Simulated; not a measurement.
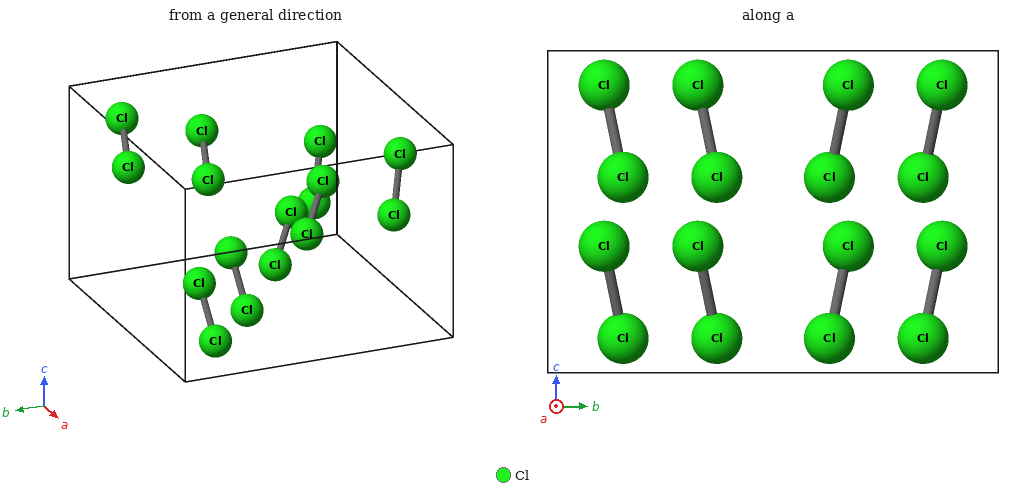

Ball-and-stick representation of a periodic structure, projected from a general direction and along the a axis. The parallelepiped is the conventional unit cell.

Contacts drawn as bonds: Cl–Cl up to 2.37 Å (cut-off distances).

The composition is Cl.

Q: What does the coordination shell of Cl look like?

A: One Cl.

Q: In how many dimensions do the bonds extend?

A: The bonds build separate Cl2 groups.

The cell started as a structure as deposited in the Crystallography Open Database. Earlier steps of the study may have refined or changed the cell and positions. A calculation with the program used it as input.

At this level of theory the cell isn't at rest (compressed, at 22 GPa and force components up to 4.1 eV/Å), so its distances can differ from those at equilibrium, the more so the softer the solid.

Time and hardware: the PBEsol single point behind this (16 atoms in its input) took 17 s of wall time on one thread (processor not recorded). The program was a development build.
